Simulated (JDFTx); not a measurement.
# HgF$_{2}$: 7 runs along one coordinate

System: HgF$_{2}$ (Fm-3m, 3 atoms in the cell).
Method: Kohn-Sham DFT of a periodic cell, PBEsol, PseudoDojo-SR-PBEsol-0.4.1-standard, no spin polarisation (JDFTx 1.7.0 (patched build)).

The 7 runs differ only in the geometry, by an even scaling of the cell at fixed fractional positions. The structure derives from an entry of the Crystallography Open Database.

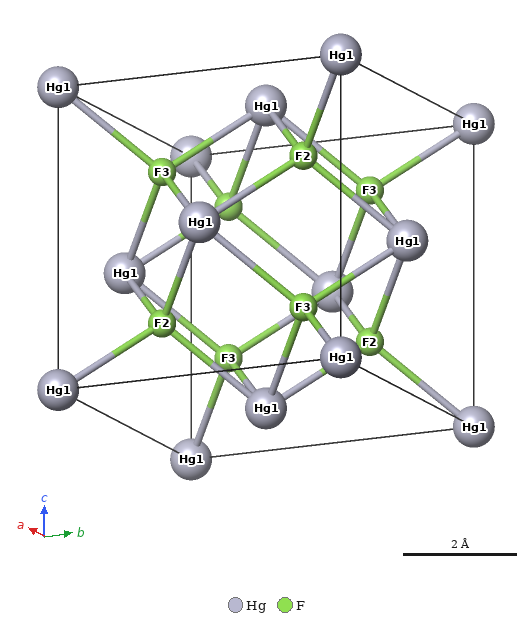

Figure 1. The structure of run 4 (ball-and-stick view of the cell 4 times as large as that of the calculation, set on its symmetry axes, seen at an oblique angle; atoms are numbered from 1 in the order of the input). An atom can appear more than once, as a periodic image.

## Input of run 4
```
lattice \
    0.0000000000     5.2345413652     5.2345413652 \
    5.2345413652     0.0000000000     5.2345413652 \
    5.2345413652     5.2345413652     0.0000000000
coords-type Lattice
ion Hg     0.0000000000     0.0000000000     0.0000000000 1
ion F      0.7500000000     0.7500000000     0.7500000000 1
ion F      0.2500000000     0.2500000000     0.2500000000 1

ion-species pseudo/Hg.upf
ion-species pseudo/F.upf
elec-cutoff 42 336
elec-ex-corr gga-PBEsol
kpoint-folding 8 8 8
elec-smearing Fermi 0.0018374661
elec-n-bands 24
electronic-SCF nIterations 100 energyDiffThreshold 1e-09
electronic-minimize nIterations 30 energyDiffThreshold 1e-7
forces-output-coords Cartesian

dump-name run.$VAR
dump End Ecomponents EigStats BandEigs Kpoints Forces Stress
```

Command:
```bash
jdftx -c 1 -i HgF2.in -o HgF2.out
```

Lattice vectors (Å) and fractional positions of run 4:
```
   0.000000    2.770000    2.770000
   2.770000    0.000000    2.770000
   2.770000    2.770000    0.000000
Hg  0.000000  0.000000  0.000000
F   0.750000  0.750000  0.750000
F   0.250000  0.250000  0.250000
```

Run 3 differs from it as follows:
```diff
-    0.0000000000     5.2345413652     5.2345413652 \
-    5.2345413652     0.0000000000     5.2345413652 \
-    5.2345413652     5.2345413652     0.0000000000
+    0.0000000000     5.1994091565     5.1994091565 \
+    5.1994091565     0.0000000000     5.1994091565 \
+    5.1994091565     5.1994091565     0.0000000000
```

## Results, with one run withheld

| run | volume per atom (Å³) | free energy per atom, from the lowest run given (meV) | pressure (GPa) | gap on the mesh (eV) |
| --- | --- | --- | --- | --- |
| 1 | 13.319 | 15.98 | 6.83 | 0.79 |
| 2 | 13.603 | 6.31 | 4.12 | 0.79 |
| 3 | 13.886 | ? | ? | ? |
| 4 | 14.169 | 0.00 | −0.40 | 0.80 |
| 5 | 14.453 | 2.38 | −2.28 | 0.80 |
| 6 | 14.736 | 7.90 | −3.95 | 0.80 |
| 7 | 15.019 | 16.18 | −5.42 | 0.80 |

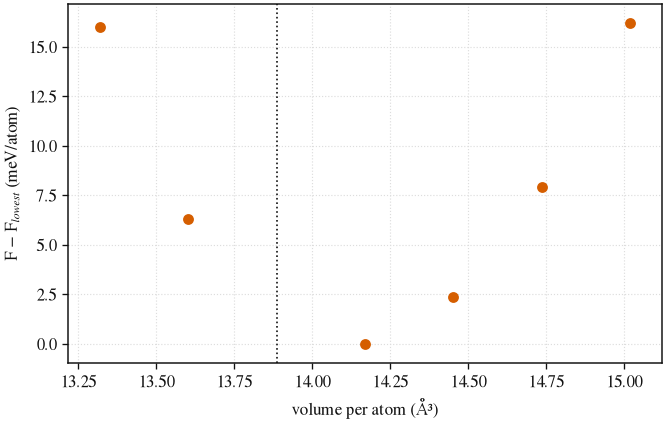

Figure 2. Free energy per atom of the runs given; the dotted line marks run 3.

Estimate the energy of run 3 from the others.

A cubic polynomial in V^(−2/3) (the Birch–Murnaghan form), fitted to the 6 runs given, misses them by at most 0.01 meV per atom. With x = V^(−2/3) − 0.17057 Å⁻², it reads F = 0.07932 − 440.83 x + 3.4254e+05 x² + 9.7711e+05 x³ (meV per atom). At run 3 it gives 1.16 meV per atom, and the run itself gives 1.16. The slope of the fit gives a pressure −dF/dV of 1.74 GPa there, and the run prints 1.72 GPa. The fit has its minimum at 14.116 Å³ per atom, where V d²F/dV² gives 102 GPa: the bulk modulus at this level, since symmetry fixes the shape and the positions.

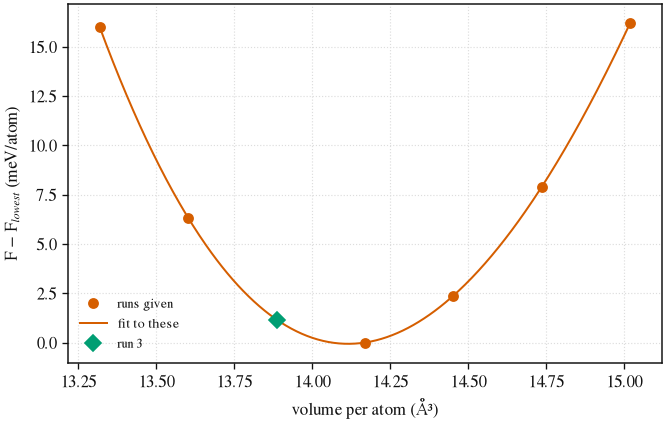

Figure 3. The fit and the withheld run.

## Some lines of the output (run 3)
```
[...]
unit cell volume = 281.12
     Etot =     -204.1009155378431501
        F =     -204.1009158150660312
	HOMO-LUMO gap: +0.029163
	Optical gap  : +0.029163 at state 0 ( [ +0.000000 +0.000000 +0.000000 ] spin 0 )
```

Notes: Spin–orbit coupling is left out, which matters for Hg.

Run times: 7 timed runs behind this (PBEsol equation of state; inputs of 3 atoms) took 58 to 68 s of wall time each (median 60 s), on one thread of Intel Xeon 6975P-C (Granite Rapids). The hosts were shared with other jobs, which can slow a run.
